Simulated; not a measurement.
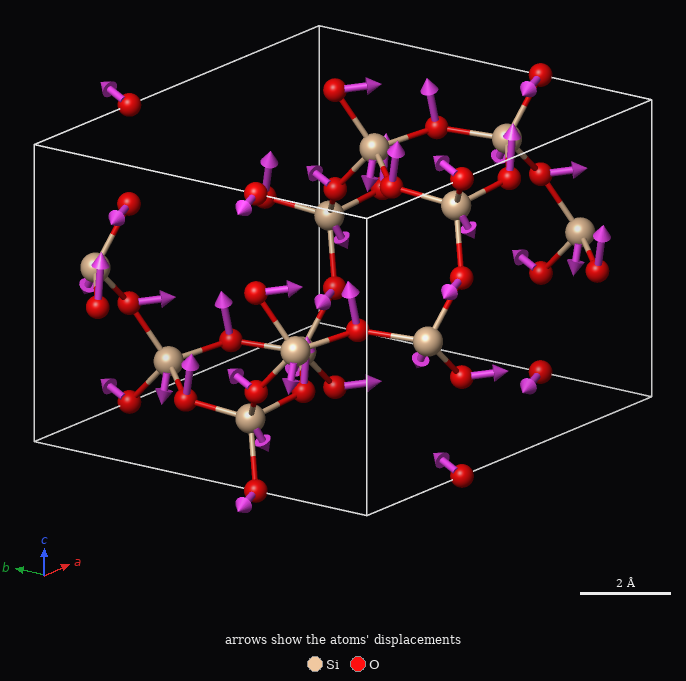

Normal modes of a crystal of SiO2, at the zone centre. The optical levels lie at 47, 150 (×2), 285 (×2), 319, 339, 360 (×2), 400 (×2), 431, 559, 688 (×2), 783 (×2), 802, 979, 994 (×2), 1037, 1116 (×2) cm⁻¹. One mode is drawn. The pink arrows are the displacements of the atoms (eigenvector over the root of the mass), of arbitrary overall length and sign. A ball-and-stick model of the conventional cell (3 times the calculation's cell), seen from a free direction. Lengths and directions refer to the drawn axes.

Computed with DFT PBE, scalar-relativistic, plane waves, PAW. Set-up: plane-wave cutoff 420 eV; k-point mesh 6 × 6 × 6; occupations gaussian; smearing width 0.05 eV; no spin polarisation.

Frequencies are those without the non-analytic (LO–TO) term.

**To which level does it belong?**

The level at 431 cm⁻¹. This is the A₂ mode, optical level 8 of 16, counted from below, infrared-active by symmetry. It mainly bends the O–Si bonds; the kinetic energy is shared as O 68 %, Si 32 %.

Time and hardware: a run of the PBE phonon calculation behind this took 6.3 min of wall time on 2 threads of Arm Neoverse N1, with a peak memory of 0.68 GiB. The host was shared, so the time is rough. The program was a development build.
